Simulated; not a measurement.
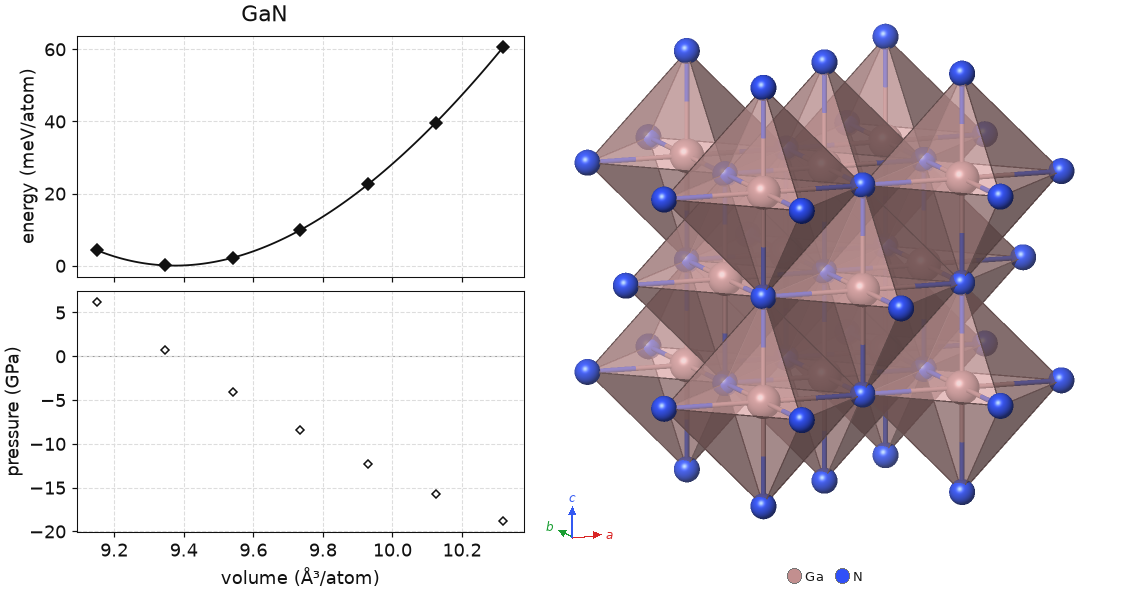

The figure shows the energy and pressure against volume for GaN, space group Fm-3m (No. 225). The conventional cell is drawn beside the plot.

Cell as given: a = 3.020 Å, b = 3.020 Å, c = 3.020 Å, α = 60.00°, β = 60.00°, γ = 60.00°; 2 atoms.

How it was computed, with an electronic-structure code: plane-wave DFT, no spin polarisation; energies at scaled volumes of the given cell, shape and fractions fixed, counted from the fit's minimum, third-order Birch-Murnaghan fit. Level: r2SCAN.

| setting | value |
| --- | --- |
| k mesh | 11×11×11 |
| occupations | Fermi–Dirac |
| smearing width | 0.05 eV |
| potentials | built-in PAW |
| wave cutoff | 500 eV |
| density cutoff | 2000 eV |

### How stiff is the solid, and where is its volume at rest?

A third-order Birch–Murnaghan fit gives V0 = 9.37 Å³/atom, B0 = 244 GPa and B′ = 4.6.

### What does the pressure do across the range?

It falls from 6.19 GPa at volume 9.15 Å³/atom to −18.81 GPa at 10.32 Å³/atom, and changes sign near 9.37 Å³/atom.

Timing: the r2SCAN equation of state behind this (2 atoms in its input) took 13 s of wall time on 2 threads of AMD EPYC 7R43 (Zen 3). The host was shared, and the program was a development build.
